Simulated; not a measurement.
# As (P-1): a series of runs

The runs below take As through single point, with HSE06 form with a typed share of exact exchange.

All numbers are computed with an electronic-structure code; they aren't measurements. Logs are shortened: lines on timing, memory, paths and dates and some standing lists are left out, and cuts for length are marked.

### 1 The cell of the first run

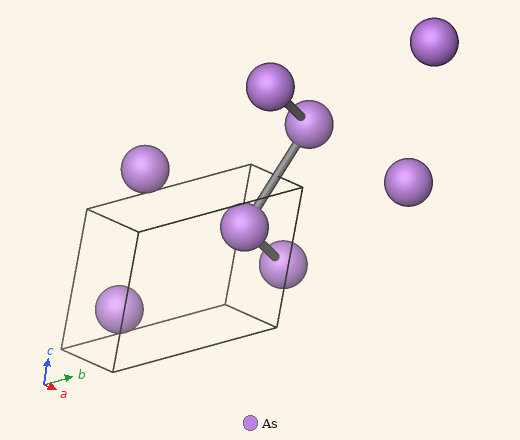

The structure, seen slightly off an axis (arsenic purple).

This isn't the form of As at room conditions, which is rhombohedral.

### 2 Single point, HSE06 form with a typed share of exact exchange (all atoms moved at random, sigma 0.1 Å a component)

Input file input:

```
crystal:
  lattice:
    - [-2.70368174, 0.0, -2.70368174]
    - [0.0, -2.70368174, -2.70368174]
    - [-2.70368174, -2.70368174, 0.0]
  atoms:
    - { symbol: As, position: [0.27635154, 0.22713992, 0.25689971] }
    - { symbol: As, position: [0.72364846, 0.77286008, 0.74310029] }
hamiltonian:
  xc: { exchange: pbe, correlation: pbe, exx: { coeff: 0.25, omega: 0.1 } }
  pseudopotentials: { kind: paw }
kpoints:
  mp_grid: { grid: [5, 5, 5] }
scf:
  occupations: { method: fermi_dirac, width: 0.05 }
output:
  forces: true
  stress: true
  eigenvalues: true
```

Potentials or basis: built-in PAW.

Log:

```text
Warning: output.stress: scf.convergence.dr2_threshold = 1e-7 eV (the SCF's general default) is looser than the 2e-10 eV advised for a printed stress (1e-10 eV for each atom of the cell: 2). What an SCF threshold leaves in a stress goes as its square root, and in the free energy as the threshold itself, and one threshold admits the most on a small cell: of the crystals measured, under no hybrid functional and no lock of the moments, on runs that ended without the residual-converged pass, on stresses that held no estimate of that error, the worst erred by over 100 MPa in a component at 1e-7 eV an atom and by under 5 at 1e-10. Set scf.convergence.dr2_threshold to 2e-10 eV or tighter. The threshold is an SCF's pass mark: one that does not reach it within its budget of iterations ends unconverged, or closes short of it on a stop that the run arms, and scf.convergence.dr2_threshold's page says what that costs each kind of run
Warning: output.stress: scf.exx.energy_threshold = 1e-6 eV is looser than the 2e-8 eV advised for a stress under a hybrid functional (1e-8 eV for each atom of the cell: 2). Every SCF of the exchange loop can meet its threshold on dr2 while the loop round them stops early: no threshold on dr2 bounds what that leaves in the stress. Set scf.exx.energy_threshold to 2e-8 eV or tighter. The threshold is the loop's pass mark: a loop that does not reach it within its budget of cycles ends unconverged, and scf.exx.energy_threshold's page has the law
exact exchange: scf.exx.singularity resolves to wigner_seitz, which cuts the screened interaction at the faces of the exchange supercell's Wigner-Seitz cell, so that each pair interacts once, at the shortest of its separations (the periodic images that this leaves out come, for a point-like exchange hole, to about 0.016 eV on a filled level). The cut falls within the interaction's reach, and what an exchange supercell this small leaves in the energy, the band gaps and, where it is computed, the pressure is not bounded here. The exchange supercell (the smallest cell that an SCF of this deck is solved on times the 5×5×5 mesh of the exchange sum) has its nearest image at L = 19.12 Å, 1.91 times the interaction's range 1/ω = 10.00 Å. A denser mesh of the exchange sum (kpoints.mp_grid; where a k-mesh is refused, the cell repeated along its short axes), shrinks what is left. The k-mesh (kpoints.mp_grid) can leave an error of its own, as it does under a semilocal functional: two runs of this structure under PBE, one on that k-mesh and one on a denser one or on the cell repeated (per cell), show about how large it is in the energy; in a metal the hybrid's can be larger than they show. Converge the k-mesh under the hybrid itself. See scf.exx.q_mesh
GPUs: using 1 of 1 available (devices: 1).
Engine: dft, x86_64-unknown-linux-gnu
Pseudopotentials: kind: paw
Pseudopotential: As, paw, valence charge 15, recommended cutoff 420 eV (normal), As.paw
Functional definition: unnamed
  parameter a_1 = 0.25
  parameter omega_1 = 0.1/angstrom
  exchange = pbe_x + (-a_1)*pbe_x_sr(omega_1) + a_1*exact_x_sr(omega_1)
  correlation = pbe_c
device memory: the entry about to start is reckoned to put 1.0 GiB on a device that reports 65.7 GiB free (of which the cap on the GPU budget leaves the run 18.0 GiB)
GPU FFT provider: cuFFT
GPU libraries: cuBLAS 13.8.2, cuFFT 12.4.0, cuSOLVER 12.3.4
Crystal: 2 atoms, lattice volume = 39.527 Å³
Basis set: ecut = 420 eV, 749 PW (Γ), exchange–correlation on 54×54×54 points (8 copies of the dense FFT grid, shifted against one another)
Bands: 19, of which v1, the nominal top of the filled ones, is band 15 counted from 1 (14 counted from 0)
Symmetry: 2 space group operations
Space group: P-1 (ITA 2), of the structure as read, at distance tolerance 3.4e-5 Å
k-points: 63 of 125
Non-local potential: As, projectors of the file, l = 0: 2, l = 1: 2, l = 2: 3, l = 3: 1
PAW form: soft (Blöchl's): semilocal exchange-correlation on the pseudo side does not see the compensation charge
PAW frozen core: As, regenerated for the run's functional, and the local potential with it (the file was generated under x = pbe(κ = 0.804, μ = 0.2195149727645171), c = pbe(β = 0.06672455060314922))
PAW one-centre angular grid: As, 590 points (default); XC on 64 Gauss nodes
Initial density: superposition of atomic densities (neutral atoms: chi_scale 0, normalization atom), corrected by the library's trained network
Initial wavefunctions: pseudopotential atomic-orbital guess
GPU buffer pool allocated for 19683 grid points (all kernels)
GPU transforms: local potential and band sums: pruned to the plane-wave sphere, on 25×25×25
Functional: x = pbe(κ = 0.804, μ = 0.2195149727645171), c = pbe(β = 0.06672455060314922), warm-up for x = pbe(κ = 0.804, μ = 0.2195149727645171) + 0.25 (exact − pbe) at short range (hse, ω = 0.1 Å⁻¹), c = pbe(β = 0.06672455060314922)
SCF iter   1: F=—  HF=-9712.137046 eV  |F-HF|=—  |Δ(HF+E_count)|=         —  Δρ=2.09e-3  dr2=1.99e-3  ethr=1.77e-3  ⟨swp⟩=6.8  Hψ=4633  notcnv=0
preconditioner: auto → none  [insulator: Δε(μ)=0.170 eV  Ē_g=10.507 eV  σ=0.050 eV  W_gap=0.69  n_scr=14 (ndim 8)  ℏωp=18.7 eV  f_vac=0.001  D(μ)=0.28/eV (n_scr^D=0)]
SCF iter   2: F=—  HF=-9712.136852 eV  |F-HF|=—  |Δ(HF+E_count)|=   1.94e-4  Δρ=9.22e-4  dr2=2.19e-4  ethr=6.64e-6  ⟨swp⟩=3.0  Hψ=2575  notcnv=0
iter 3 solved again at ethr=5.69e-8 eV; its pass at ethr=7.31e-7 eV (dr2=1.71e-5 eV) is discarded
SCF iter   3: F=—  HF=-9712.136962 eV  |F-HF|=—  |Δ(HF+E_count)|=   1.09e-4  Δρ=2.81e-4  dr2=1.69e-5  ethr=5.69e-8  ⟨swp⟩=3.0  Hψ=5204  notcnv=0
SCF iter   4: F=—  HF=-9712.136975 eV  |F-HF|=—  |Δ(HF+E_count)|=   1.35e-5  Δρ=4.05e-5  dr2=5.29e-7  ethr=5.64e-8  ⟨swp⟩=3.0  Hψ=3052  notcnv=0
SCF iter   5: F=—  HF=-9712.136975 eV  |F-HF|=—  |Δ(HF+E_count)|=   1.03e-7  Δρ=1.61e-5  dr2=5.06e-8  ethr=1.76e-9  ⟨swp⟩=3.4  Hψ=3137  notcnv=0
SCF iter   6: F=—  HF=-9712.136975 eV  |F-HF|=—  |Δ(HF+E_count)|=   7.86e-8  Δρ=2.34e-6  dr2=1.00e-9  ethr=1.69e-10  ⟨swp⟩=3.0  Hψ=2469  notcnv=0
SCF iter   7: F=-9712.136975 eV  HF=-9712.136975 eV  |F-HF|=1.82e-12  |Δ(HF+E_count)|=   2.26e-9  Δρ=4.26e-7  dr2=4.49e-11  ethr=3.34e-12  ⟨swp⟩=4.0  Hψ=3423  notcnv=0
SCF 1 converged in 7 iterations: F = -9712.136975 eV  dr2 = 4.49e-11
device memory: the entry about to start is reckoned to put 1.5 GiB (of the 1.6 GiB reckoned in all, the device holds 0.1 GiB already) on a device that reports 62.0 GiB free (of which the cap on the GPU budget leaves the run 17.9 GiB)
GPU FFT provider: cuFFT
GPU libraries: cuBLAS 13.8.2, cuFFT 12.4.0, cuSOLVER 12.3.4
[... 25 lines left out ...]
SCF iter   2: F=—  HF=-9714.251798 eV  |F-HF|=—  |Δ(HF+E_count)|=   3.80e-6  Δρ=4.70e-5  dr2=3.35e-7  ethr=1.80e-9  ⟨swp⟩=4.0  Hψ=4293  notcnv=0
SCF iter   3: F=—  HF=-9714.251798 eV  |F-HF|=—  |Δ(HF+E_count)|=   1.64e-7  Δρ=2.78e-5  dr2=1.12e-7  ethr=1.02e-9  ⟨swp⟩=2.2  Hψ=2165  notcnv=0  defer=2
SCF iter   4: F=—  HF=-9714.251798 eV  |F-HF|=—  |Δ(HF+E_count)|=   1.34e-9  Δρ=1.51e-6  dr2=1.62e-9  ethr=3.58e-10  ⟨swp⟩=3.2  Hψ=2457  notcnv=0
SCF iter   5: F=-9714.251798 eV  HF=-9714.251798 eV  |F-HF|=2.29e-10  |Δ(HF+E_count)|=   1.22e-9  Δρ=9.89e-7  dr2=2.96e-10  ethr=3.44e-12  ⟨swp⟩=4.1  Hψ=4101  notcnv=0
SCF 3 converged in 5 iterations: F = -9714.251798 eV  dr2 = 2.96e-10
  Residual-converged pass: ⟨swp⟩=2.1  Hψ=2137  notcnv=0  max |occ|·‖R‖ = 2.7e-7 eV (tolerance 2.7e-7 eV)  dr2=2.96e-10  dr2_onsite=1.66e-10  max |Δocc| = 6.8e-14
hybrid outer 2: dexx = +1.746e-6 eV, tail = 5.76e-8 eV, Δε = 4.29e-3 eV (about 1.94e-4 eV left of the loop's levels), ΔF = 7.35e-3 eV/Å (tail 1.49e-3)
GPU FFT provider: cuFFT
GPU libraries: cuBLAS 13.8.2, cuFFT 12.4.0, cuSOLVER 12.3.4
GPU buffer pool allocated for 19683 grid points (all kernels)
GPU transforms: local potential and band sums: pruned to the plane-wave sphere, on 25×25×25
Exchange kernel: α = 0.2500, screened, ω = 0.1000 Å⁻¹, Wigner–Seitz truncation, v(0) = 3488.7003 eV·Å³, q-mesh 5×5×5, nearest image of the exchange supercell L = 19.12 Å, pair-density grid 15×15×15, without the augmentation charges, whose exchange is taken in its separable form by FFT convolution over the k-point mesh (sized by the pseudopotential files, 24×24×24 at the most), smooth part of the exact exchange by density-matrix convolution in up to 1.70 GiB of GPU memory as planned if the GPU has room (build and FFT work areas not counted)
Frozen-core exchange: fock
SCF iter   1: F=—  HF=-9714.251798 eV  |F-HF|=—  |Δ(HF+E_count)|=         —  Δρ=1.26e-6  dr2=3.96e-10  ethr=9.60e-10  ⟨swp⟩=3.9  Hψ=2549  notcnv=0
SCF iter   2: F=-9714.251798 eV  HF=-9714.251798 eV  |F-HF|=2.55e-11  |Δ(HF+E_count)|=  6.64e-10  Δρ=7.22e-7  dr2=9.47e-11  ethr=1.16e-12  ⟨swp⟩=4.0  Hψ=4047  notcnv=0
SCF 4 converged in 2 iterations: F = -9714.251798 eV  dr2 = 9.47e-11
  Residual-converged pass: ⟨swp⟩=2.0  Hψ=2084  notcnv=0  max |occ|·‖R‖ = 2.4e-7 eV (tolerance 2.7e-7 eV)  dr2=9.49e-11  dr2_onsite=7.88e-11  max |Δocc| = 3.2e-14
hybrid outer 3: dexx = +4.405e-10 eV, tail = 3.58e-10 eV, Δε = 6.58e-5 eV (about 1.32e-5 eV left of the loop's levels), ΔF = 1.06e-4 eV/Å (tail 6.79e-5)
hybrid SCF converged: 3 outer / 12 inner (+7 warm-up), last move |dexx| = 4.40e-10 eV, tail = 3.58e-10 eV
Stability not checked: this state was not tested for a lower state beside it, because the functional holds exact exchange (a hybrid, or Hartree-Fock), whose exchange loop this test does not read (fock_operator; see scf.lower_state_search)
Free energy (F): -9714.251798 eV
Frozen-core exchange: fock
Harris-Foulkes:  -9714.251798 eV  (|F-HF|=2.55e-11)
Internal energy: -9714.251020 eV  (E = F + TS)
E sigma→0 (E₀):  -9714.251409 eV
Entropy (-TS):   -0.000778 eV (-0.389 meV/atom)
Fermi energy:    11.670058 eV
--- Per-component energies (eV) ---
  E_band       = -523.787097
  E_kinetic    = 203.558777
  E_local      = -3107.459404  (includes V_loc(G=0)·N_el)
  E_nonlocal   = -1342.540064
  E_hartree    = 1754.086335
  E_xc         = -125.385330
  E_vxc        = -125.315121  (∫ρ·V_xc dr)
  E_exx        = -128.331565  (= α·E_x^exact, valence–valence)
  E_paw        = -3573.537514  (= ΣΔE_a)
  E_vpaw       = 596.459375  (= ΣTr[D̂ρ^β])
  E_aug_tail   = 0.000016  (compensation charges beyond the density's cutoff)
  E_ewald      = -3393.122014
  E_core_change = -1.520258  (= ΣΔE_core)
  E_smearing   = -0.000778  (= −TS)
  E_closure    = 0.000000  (closes the sum)
  Σ components = -9714.251798   (vs F -9714.251798, Δ=1.82e-12)
--- Forces (eV/Å), atoms counted from 1 ---
  atom   1  As    -0.78695799     0.68429928    -0.10515416
  atom   2  As     0.78695799    -0.68429928     0.10515416
  max |Σ_I F_I| component: 0.00e0 eV/Å
--- Stress (GPa, compression-positive) ---
        0.632222      -1.988504       0.258603
       -1.988504      -0.279767      -0.105275
        0.258603      -0.105275       1.786513
  P = ⅓ Tr σ = 0.7130 GPa (7.130 kbar)
--- Band table (eV; the first three rows and the last of 63) ---
  k-point 0: bands = ["-28.4853", "-28.4710", "-28.4261", "-28.4254", "-28.4098", "-28.3633", "-28.3593", "-28.3520", "-28.3249", "-28.3192", "-5.4219", "6.2248", "9.0326", "9.3040", "9.3594", "15.9258", "16.0114", "16.7077", "18.2295"]
  k-point 1: bands = ["-28.4726", "-28.4586", "-28.4202", "-28.4181", "-28.4045", "-28.3682", "-28.3658", "-28.3576", "-28.3378", "-28.3317", "-4.8111", "3.5377", "9.2431", "9.3679", "10.5641", "14.2891", "14.5882", "15.0348", "18.4760"]
  k-point 2: bands = ["-28.4430", "-28.4294", "-28.4056", "-28.3993", "-28.3963", "-28.3823", "-28.3771", "-28.3735", "-28.3676", "-28.3587", "-3.0079", "-0.0832", "9.5404", "9.7646", "11.3364", "12.1020", "12.6440", "13.0950", "21.4150"]
  k-point 62: bands = ["-28.4493", "-28.4269", "-28.4069", "-28.4058", "-28.3952", "-28.3775", "-28.3740", "-28.3719", "-28.3703", "-28.3538", "-2.0132", "-0.4879", "6.0297", "8.5874", "9.4425", "13.6438", "14.6185", "17.3448", "20.5813"]
```

Run time: 47 s. Hardware: 1 × NVIDIA H100 80GB HBM3 with 2 threads of AMD EPYC 7R13 (Zen 3), shared host; peak memory 1.7 GiB.

What came out:

```
Free energy            : -9714.2518 eV
Pressure               : 0.7 GPa
Largest force          : 1.048 eV/Å
Band gap on the k mesh : 0.31 eV, indirect (least direct gap 0.55 eV)
```

Forces on the atoms (eV/Å):
```
As  -0.787  0.684 -0.105
As   0.787 -0.684  0.105
```

Stress tensor (GPa, compression positive):
```
 0.63 -1.99  0.26
-1.99 -0.28 -0.11
 0.26 -0.11  1.79
```

Levels at points of the mesh, in eV from the valence-band top:
```csv
k point,band 11,band 12,band 13,band 14,band 15,band 16,band 17,band 18,band 19
"(0.00, 0.00, 0.00)",-16.93,-5.29,-2.48,-2.21,-2.15,4.41,4.50,5.19,6.72
```

Caveat: odd divisions of the mesh miss points on the zone boundary, where band edges often lie, so the gap on the mesh can be too wide; the thresholds are loose for stress.

### 3 Single point, HSE06 form with a typed share of exact exchange (all atoms moved at random, sigma 0.1 Å a component)

Edit input of step 2 so:

```diff
@@ -9,3 +9,6 @@
 hamiltonian:
-  xc: { exchange: pbe, correlation: pbe, exx: { coeff: 0.25, omega: 0.1 } }
+  xc:
+    exchange: pbe
+    correlation: pbe
+    exx: { coeff: 0.25, omega: 0.15 }
   pseudopotentials: { kind: paw }
```

Potentials or basis: built-in PAW.

It took 26 s on 1 × NVIDIA H100 80GB HBM3 with 2 threads of AMD EPYC 7R13 (Zen 3), shared host; peak memory 1.7 GiB.

It converged, with:

```
Free energy            : -9714.2606 eV
Pressure               : 0.9 GPa
Largest force          : 1.017 eV/Å
Band gap on the k mesh : 0.23 eV, indirect (least direct gap 0.46 eV)
```

Forces in eV/Å, atoms in the order of the input:
```
As  -0.767  0.660 -0.106
As   0.767 -0.660  0.106
```

Stress tensor (GPa, compression positive):
```
 0.78 -1.94  0.26
-1.94 -0.12 -0.09
 0.26 -0.09  1.95
```

Levels at points of the mesh, in eV from the valence-band top:
```tsv
k point	band 13	band 14	band 15	band 16	band 17	band 18
(0.00, 0.00, 0.00)	-2.43	-2.16	-2.11	4.29	4.38	5.07
```

Caveat: odd divisions of the mesh miss points on the zone boundary, where band edges often lie, so the gap on the mesh can be too wide; the thresholds are loose for stress.
